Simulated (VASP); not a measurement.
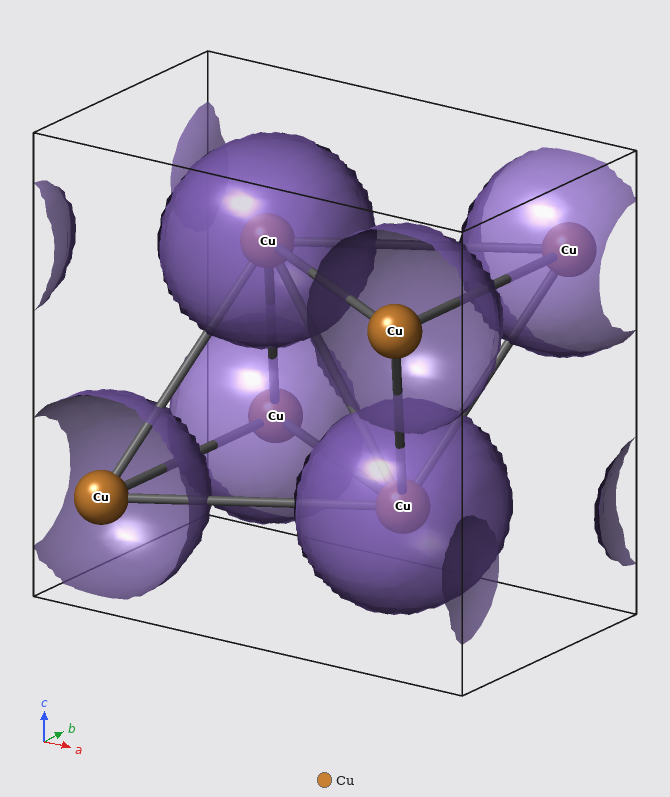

Figure. Cu. Isosurface of the valence charge density (pseudo) at 0.5 e/Å³ (purple), seen at an oblique angle. Sticks mark near contacts.

Space group C2/m (the symbol depends on the tolerance); a structure from a database of computed crystals, not necessarily the ambient phase; changed on purpose from its base cell (atoms moved at random by about 0.05 A).

These are results of Kohn-Sham DFT of a periodic cell, PBEsol, VASP PAW PBE potentials, recommended (VASP 6.6.1), not measurements.

The density is the valence pseudo-density of a PAW calculation; it isn't the true density close to the nuclei.

```yaml
crystal:
  lattice:
    - [3.80115, -2.19459, 0.00000]
    - [1.26705, 2.19459, 0.00000]
    - [0.00000, 0.00000, 4.11257]
  atoms:
    - { symbol: Cu, position: [0.15828, 0.00000, 0.24763] }
    - { symbol: Cu, position: [0.65828, 0.50000, 0.24763] }
    - { symbol: Cu, position: [0.84244, 0.00072, 0.75237] }
    - { symbol: Cu, position: [0.34244, 0.50072, 0.75237] }
```

What does this surface tell about the bonding?

Answer. At this value the density breaks into separate islands; it holds about 80 % of the electrons treated as valence. It bridges none of the near contacts. It is pinched off along the shortest Cu–Cu (2.46 Å) and Cu–Cu (2.53 Å) contacts. On the grid the lowest density along these lines, outside the cores, is 0.3 e/Å³ (Cu–Cu, 2.46 Å) and 0.28 e/Å³ (Cu–Cu, 2.53 Å).

Run time: the PBEsol single point behind this (2 atoms in its input) took 2.1 min on one MPI rank of Intel Xeon Platinum 8375C (Ice Lake). Launch command: `mpirun -np 1 vasp_std > vasp.out`. The host was shared, so the time is rough.
